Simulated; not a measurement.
**Single-point calculation, with input and output: ZrTi₁₅O₃₂ (part 2 of 2)**

Continued. System: ZrTi₁₅O₃₂ (defect cell, 48 atoms in the cell). Method: DFT PBE, scalar-relativistic, plane waves, PAW, spin-polarised; cutoff 420 eV, 2×2×1 k-mesh, Gaussian smearing of 0.05 eV, collinear spins. The structure derives from a Materials Project entry.

The program's output, continued:
```
  k-point 1 ↑: bands = ["-49.7835", "-49.7504", "-49.7439", "-49.7213", "-49.7122", "-49.6888", "-49.6879", "-49.6543", "-49.6468", "-49.6462", "-49.6270", "-49.5898", "-49.5784", "-49.5603", "-49.5249", "-40.6422", "-26.1716", "-26.1500", "-26.1309", "-26.1185", "-26.1100", "-26.0964", "-26.0849", "-26.0763", "-26.0665", "-26.0638", "-26.0521", "-26.0414", "-26.0398", "-26.0179", "-26.0130", "-26.0092", "-25.9965", "-25.9840", "-25.9808", "-25.9795", "-25.9712", "-25.9643", "-25.9531", "-25.9488",
      "-25.9344", "-25.9206", "-25.9156", "-25.9135", "-25.9015", "-25.8992", "-25.8968", "-25.8909", "-25.8836", "-25.8734", "-25.8699", "-25.8610", "-25.8545", "-25.8483", "-25.8426", "-25.8369", "-25.8295", "-25.8143", "-25.7921", "-25.7606", "-25.7390", "-19.0222", "-19.0143", "-18.9742", "-10.8996", "-10.8695", "-10.4006", "-10.3824", "-10.2916", "-10.1989", "-10.0839", "-10.0306", "-9.9149", "-9.8589", "-9.8542", "-9.8249", "-9.7804", "-9.7634", "-9.7568", "-9.7322",
      "-9.6918", "-9.6354", "-9.5827", "-9.5666", "-9.4952", "-9.4837", "-9.4627", "-9.4303", "-9.4101", "-9.3898", "-9.3685", "-9.3461", "-9.3218", "-9.3042", "-9.2278", "-9.0203", "1.9618", "2.0367", "2.0882", "2.1554", "2.2530", "2.3023", "2.3362", "2.3852", "2.3982", "2.4264", "2.4612", "2.4735", "2.4863", "2.5119", "2.5188", "2.5637", "2.6142", "2.6297", "2.7009", "2.7484", "2.8726", "2.8919", "2.9298", "2.9447",
      "2.9834", "3.0580", "3.0928", "3.0972", "3.1050", "3.1271", "3.1808", "3.2058", "3.2490", "3.2599", "3.2881", "3.4578", "3.5565", "3.5818", "3.5955", "3.7137", "3.7985", "3.8303", "3.9101", "3.9765", "4.0644", "4.0971", "4.1334", "4.1368", "4.2901", "4.3143", "4.3442", "4.3864", "4.4298", "4.4473", "4.4597", "4.4910", "4.6258", "4.6496", "4.6901", "4.7094", "4.7424", "4.8386", "4.8488", "4.8793",
      "5.0054", "5.0453", "5.0556", "5.0971", "5.1574", "5.1768", "5.2022", "5.2475", "5.3129", "5.3355", "5.3865", "5.4350", "5.4522", "5.4722", "5.4857", "5.5047", "5.5843", "5.6077", "5.6414", "5.6846", "5.6998", "5.7393", "5.7834", "5.8190", "5.8471", "5.8854", "6.0095", "6.0464", "6.1535", "6.2236", "6.2699", "6.3399", "9.1957", "9.3056", "9.4666", "9.5006", "9.5700", "9.5961", "9.6597", "9.6664",
      "9.7627", "9.7874", "9.8308", "9.8527", "9.8805", "9.9146", "9.9993", "10.0185", "10.0638", "10.0751"]
  k-point 2 ↑: bands = ["-49.7835", "-49.7501", "-49.7442", "-49.7213", "-49.7122", "-49.6887", "-49.6879", "-49.6543", "-49.6468", "-49.6462", "-49.6271", "-49.5897", "-49.5784", "-49.5604", "-49.5249", "-40.6422", "-26.1731", "-26.1508", "-26.1255", "-26.1140", "-26.1026", "-26.0904", "-26.0789", "-26.0732", "-26.0614", "-26.0553", "-26.0421", "-26.0375", "-26.0304", "-26.0191", "-26.0108", "-26.0056", "-25.9937", "-25.9898", "-25.9824", "-25.9773", "-25.9764", "-25.9720", "-25.9606", "-25.9503",
      "-25.9471", "-25.9290", "-25.9128", "-25.9071", "-25.9006", "-25.8960", "-25.8920", "-25.8884", "-25.8830", "-25.8802", "-25.8761", "-25.8712", "-25.8680", "-25.8604", "-25.8511", "-25.8373", "-25.8227", "-25.8094", "-25.8020", "-25.7529", "-25.7412", "-19.0224", "-19.0193", "-18.9740", "-10.7219", "-10.7083", "-10.4100", "-10.3908", "-10.2225", "-10.1953", "-10.0914", "-10.0428", "-9.9283", "-9.8874", "-9.8622", "-9.8201", "-9.7918", "-9.7494", "-9.7322", "-9.7041",
      "-9.6924", "-9.6585", "-9.6158", "-9.5826", "-9.5466", "-9.5166", "-9.5102", "-9.4557", "-9.4197", "-9.4080", "-9.3967", "-9.3873", "-9.3647", "-9.3225", "-9.2893", "-9.0290", "1.9589", "1.9827", "1.9938", "2.0442", "2.1869", "2.2075", "2.2326", "2.2435", "2.3583", "2.3746", "2.4541", "2.4801", "2.4972", "2.5216", "2.5348", "2.5602", "2.5649", "2.5741", "2.7493", "2.8063", "2.8372", "2.8598", "2.8955", "2.9320",
      "2.9759", "3.0009", "3.1374", "3.1614", "3.2766", "3.2967", "3.3451", "3.3790", "3.4169", "3.4422", "3.4916", "3.5242", "3.6692", "3.6945", "3.7293", "3.7351", "3.7479", "3.7795", "3.8893", "3.9486", "4.0004", "4.0591", "4.0983", "4.1324", "4.2421", "4.2529", "4.2725", "4.2975", "4.4449", "4.4517", "4.4734", "4.4903", "4.5026", "4.5253", "4.6761", "4.6935", "4.7378", "4.7685", "4.8410", "4.8661",
      "4.8797", "4.9163", "4.9995", "5.0179", "5.0777", "5.0878", "5.1636", "5.1715", "5.2199", "5.2401", "5.3485", "5.4196", "5.4520", "5.5484", "5.6091", "5.6809", "5.7426", "5.7710", "5.8129", "5.8254", "5.8506", "5.8638", "5.9992", "6.0184", "6.0820", "6.1203", "6.1470", "6.1836", "6.2141", "6.2429", "6.3057", "6.3442", "9.4632", "9.4848", "9.5374", "9.5757", "9.5856", "9.6175", "9.6768", "9.6876",
      "9.7037", "9.7231", "9.7508", "9.7956", "9.8493", "9.8647", "9.8869", "9.9138", "9.9392", "9.9831"]
  k-point 3 ↓: bands = ["-49.7834", "-49.7501", "-49.7442", "-49.7214", "-49.7121", "-49.6887", "-49.6880", "-49.6543", "-49.6468", "-49.6462", "-49.6271", "-49.5897", "-49.5784", "-49.5604", "-49.5249", "-40.6422", "-26.1717", "-26.1503", "-26.1292", "-26.1172", "-26.0999", "-26.0879", "-26.0796", "-26.0639", "-26.0592", "-26.0551", "-26.0462", "-26.0354", "-26.0287", "-26.0157", "-26.0150", "-26.0108", "-26.0022", "-25.9962", "-25.9831", "-25.9824", "-25.9735", "-25.9677", "-25.9601", "-25.9489",
      "-25.9392", "-25.9321", "-25.9161", "-25.9031", "-25.8997", "-25.8945", "-25.8936", "-25.8887", "-25.8843", "-25.8775", "-25.8749", "-25.8721", "-25.8685", "-25.8590", "-25.8499", "-25.8359", "-25.8229", "-25.8104", "-25.8027", "-25.7549", "-25.7413", "-19.0225", "-19.0192", "-18.9740", "-10.6161", "-10.6143", "-10.5330", "-10.5107", "-10.1479", "-10.1219", "-10.1026", "-10.0689", "-9.9736", "-9.9269", "-9.9026", "-9.8816", "-9.7700", "-9.7539", "-9.7384", "-9.7047",
      "-9.6900", "-9.6535", "-9.6199", "-9.5907", "-9.5275", "-9.5063", "-9.4986", "-9.4360", "-9.4238", "-9.4113", "-9.3985", "-9.3900", "-9.3363", "-9.3037", "-9.2817", "-9.0185", "1.9599", "1.9641", "1.9778", "2.0330", "2.2453", "2.2586", "2.2762", "2.2935", "2.3604", "2.3679", "2.3962", "2.4255", "2.4644", "2.4695", "2.5590", "2.5677", "2.5914", "2.6286", "2.6771", "2.6993", "2.8718", "2.8956", "2.9073", "2.9257",
      "2.9966", "3.0282", "3.1612", "3.1893", "3.2998", "3.3157", "3.3387", "3.3799", "3.4083", "3.4534", "3.4830", "3.4975", "3.5033", "3.5327", "3.6581", "3.7472", "3.9419", "3.9582", "3.9687", "3.9708", "4.0103", "4.0451", "4.1496", "4.1612", "4.1755", "4.2032", "4.2229", "4.2424", "4.3848", "4.3879", "4.4247", "4.4488", "4.5013", "4.5181", "4.6131", "4.6874", "4.7328", "4.7737", "4.8273", "4.8692",
      "4.9604", "4.9649", "5.0729", "5.1037", "5.1438", "5.1504", "5.1794", "5.2215", "5.2464", "5.2818", "5.3345", "5.4322", "5.5376", "5.5858", "5.6569", "5.6737", "5.7383", "5.7821", "5.8098", "5.8499", "5.8832", "5.8957", "5.9117", "5.9248", "6.0585", "6.0996", "6.1162", "6.1195", "6.1406", "6.1715", "6.2206", "6.2661", "9.4246", "9.4575", "9.5410", "9.5737", "9.6213", "9.6383", "9.6828", "9.7064",
      "9.7187", "9.7481", "9.7800", "9.7865", "9.8138", "9.8371", "9.8867", "9.9074", "9.9177", "10.0064"]
--- Löwdin populations: 48 sites ---
  site symbol       q [e]    m [muB]
     0     Zr     10.5763     0.0000
     1     Ti     10.6660    -0.0000
     2     Ti     10.6607     0.0000
     3     Ti     10.6599     0.0000
     4     Ti     10.6509    -0.0000
     5     Ti     10.6478    -0.0000
     6     Ti     10.6400    -0.0000
     7     Ti     10.6470    -0.0000
     8     Ti     10.6655    -0.0000
     9     Ti     10.6602    -0.0000
    10     Ti     10.6524    -0.0000
    11     Ti     10.6539     0.0000
    12     Ti     10.6361    -0.0000
    13     Ti     10.6595    -0.0000
    14     Ti     10.6414    -0.0000
    15     Ti     10.6468    -0.0000
    16      O      6.6378     0.0000
    17      O      6.6469     0.0000
    18      O      6.6493     0.0000
    19      O      6.6449     0.0000
    20      O      6.6591     0.0000
    21      O      6.6503     0.0000
    22      O      6.6533     0.0000
    23      O      6.6498     0.0000
    24      O      6.5412     0.0000
    25      O      6.5443     0.0000
    26      O      6.5409    -0.0000
    27      O      6.5397    -0.0000
    28      O      6.6329     0.0000
    29      O      6.6351     0.0000
    30      O      6.6508     0.0000
    31      O      6.6319     0.0000
    32      O      6.7103    -0.0000
    33      O      6.7107     0.0000
    34      O      6.7009    -0.0000
    35      O      6.7082    -0.0000
    36      O      6.5577    -0.0000
    37      O      6.5478     0.0000
    38      O      6.5384    -0.0000
    39      O      6.5414    -0.0000
    40      O      6.7035    -0.0000
    41      O      6.6889     0.0000
    42      O      6.7014    -0.0000
    43      O      6.6917     0.0000
    44      O      6.6574     0.0000
    45      O      6.6566     0.0000
    46      O      6.6609     0.0000
    47      O      6.6610     0.0000
  spilling = 0.003361 (of n_electrons = 384.000000)
--- Band densities, each state counted as filled ---
  window                                       electrons  max residual (eV)  cut levels
  e_range: [-2.01, -1.4]           12.750000 + 12.750000             2.6e-6           0
  e_range: [1.4, 2.01]             10.250000 + 10.250000             1.7e-6           0
```

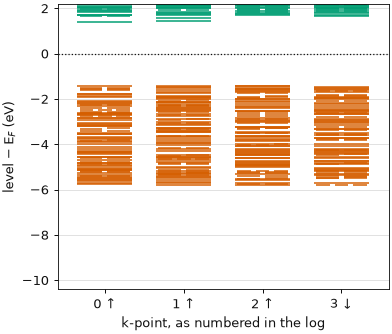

Figure 1. Kohn–Sham levels near the Fermi level (dotted) at the few k-points that the log prints; levels within 0.02 eV of each other stand side by side. Among these points the highest filled and lowest empty levels are 2.82 eV apart, which is the gap on the mesh.

This output came from the following input.

The input:
```yaml
crystal:
  lattice:
    - [0.0, -7.533873, 0.0]
    - [-4.225251, -1.883468, -6.328967]
    - [8.081903, -1.883468, -6.328967]
  atoms:
    - { symbol: Zr, position: [0.1786070568, 0.8334567043, 0.4492305497] }
    - { symbol: Ti, position: [0.6797992825, 0.8361829175, 0.4445581519] }
    - { symbol: Ti, position: [0.4310105618, 0.335842814, 0.944799063] }
    - { symbol: Ti, position: [0.9272707084, 0.337587336, 0.9467410898] }
    - { symbol: Ti, position: [0.1760488693, 0.5401153683, 0.7516850321] }
    - { symbol: Ti, position: [0.4290795677, 0.0459900102, 0.2420608906] }
    - { symbol: Ti, position: [0.6760813745, 0.5480425277, 0.7458527312] }
    - { symbol: Ti, position: [0.9244244834, 0.0484979584, 0.2431179589] }
    - { symbol: Ti, position: [0.0700124598, 0.6636604968, 0.056316182] }
    - { symbol: Ti, position: [0.5707857239, 0.6624629308, 0.0530933483] }
    - { symbol: Ti, position: [0.3201522908, 0.1682349488, 0.5533665645] }
    - { symbol: Ti, position: [0.8182157825, 0.1685167037, 0.5542413249] }
    - { symbol: Ti, position: [0.0722189143, 0.9549194677, 0.7588649353] }
    - { symbol: Ti, position: [0.3252495621, 0.4500733951, 0.25141113] }
    - { symbol: Ti, position: [0.5727210946, 0.9565649756, 0.7536333902] }
    - { symbol: Ti, position: [0.8228933708, 0.4555931006, 0.2534641639] }
    - { symbol: O, position: [0.0913866966, 0.7592858117, 0.8789452116] }
    - { symbol: O, position: [0.3447637686, 0.2508022341, 0.371629926] }
    - { symbol: O, position: [0.5918586942, 0.757814645, 0.8720877729] }
    - { symbol: O, position: [0.8412713817, 0.2595227326, 0.3734671459] }
    - { symbol: O, position: [0.1767203128, 0.0135247127, 0.2782247769] }
    - { symbol: O, position: [0.6771792013, 0.0094538933, 0.2802128336] }
    - { symbol: O, position: [0.4276971067, 0.5078618806, 0.7849217222] }
    - { symbol: O, position: [0.9247048503, 0.5089219651, 0.7864459427] }
    - { symbol: O, position: [0.0012045107, 0.8623711445, 0.1354161999] }
    - { symbol: O, position: [0.5008788726, 0.8611986004, 0.1316839155] }
    - { symbol: O, position: [0.2481984505, 0.3671932395, 0.6316710537] }
    - { symbol: O, position: [0.7521330849, 0.3687095696, 0.630920689] }
    - { symbol: O, position: [0.1536526124, 0.7404708344, 0.6393559465] }
    - { symbol: O, position: [0.4118621061, 0.2393341043, 0.1225849989] }
    - { symbol: O, position: [0.6581724852, 0.7445334717, 0.6251503304] }
    - { symbol: O, position: [0.9045587692, 0.2445713223, 0.1254860304] }
    - { symbol: O, position: [0.0863922252, 0.0909968498, 0.5630346718] }
    - { symbol: O, position: [0.337112733, 0.5886103874, 0.0624712361] }
    - { symbol: O, position: [0.584147479, 0.0969554963, 0.5656265124] }
    - { symbol: O, position: [0.8367801393, 0.5910782825, 0.0615538938] }
    - { symbol: O, position: [0.252908498, 0.6105162631, 0.370439495] }
    - { symbol: O, position: [0.7504258184, 0.636227786, 0.3671086436] }
    - { symbol: O, position: [0.4992013644, 0.135403931, 0.8675147348] }
    - { symbol: O, position: [0.9974037494, 0.1360505147, 0.8707060508] }
    - { symbol: O, position: [0.1638684363, 0.4077721199, 0.9365872637] }
    - { symbol: O, position: [0.4210386581, 0.9124275148, 0.435516449] }
    - { symbol: O, position: [0.6629137274, 0.4098058875, 0.9364448146] }
    - { symbol: O, position: [0.9030243417, 0.9177583499, 0.4356561059] }
    - { symbol: O, position: [0.0736631807, 0.4867486258, 0.2124462529] }
    - { symbol: O, position: [0.5758704816, 0.4898522932, 0.2122545707] }
    - { symbol: O, position: [0.3221853907, 0.9928661302, 0.714586489] }
    - { symbol: O, position: [0.823595533, 0.9936852152, 0.7148787142] }
magnetization:
  spin_polarized: true
basis:
  ecutwfc: 420
  fft_grid_basis: typed
kpoints:
  mp_grid: { grid: [2, 2, 1] }
hamiltonian:
  xc: pbe
  pseudopotentials: { kind: paw }
scf:
  occupations: { method: gaussian, width: 0.05 }
  n_extra_bands: 18
output:
  forces: true
  stress: false
  eigenvalues: true
  bader: false
  write_density: false
  volumetric_format: npy
  populations: true
  band_densities: [{ e_range: [-2.01, -1.4] }, { e_range: [1.4, 2.01] }]
  dos:
    e_range: [-30, 8]
    de: 0.02
    method: { smearing: { sigma: 0.03, scheme: gaussian } }
    projected: { site_lists: { O: [O], Ti: [Ti], Zr: [Zr] } }
checkpoint:
  read: start.run
  write: ck
  compress: false
  write_wavefunctions: false
  write_every: 100000
```

Launched with:
```bash
dft run input.yaml --threads 4 --pin off --max-ram 10240MiB --backend cpu --events-out ev --progress --plain --runs-dir out
```

Key numbers:

| quantity | value |
| --- | --- |
| outcome | converged |
| electrons treated | 384 |
| free energy | −59905.1054 eV |
| Fermi energy | 7.753 eV |
| gap on the k-point mesh | 2.82 eV |
| net moment of the cell | 0.00 μB |
| integrated absolute moment | 0.00 μB |
| largest force (length of the vector) | 0.053 eV/Å |
| hardware | 4 threads of Intel Xeon (Sapphire Rapids), 32 GiB of memory available, shared host |
| wall time | 2 min (CPU time 7.8 min) |
| peak memory | 3.4 GiB |
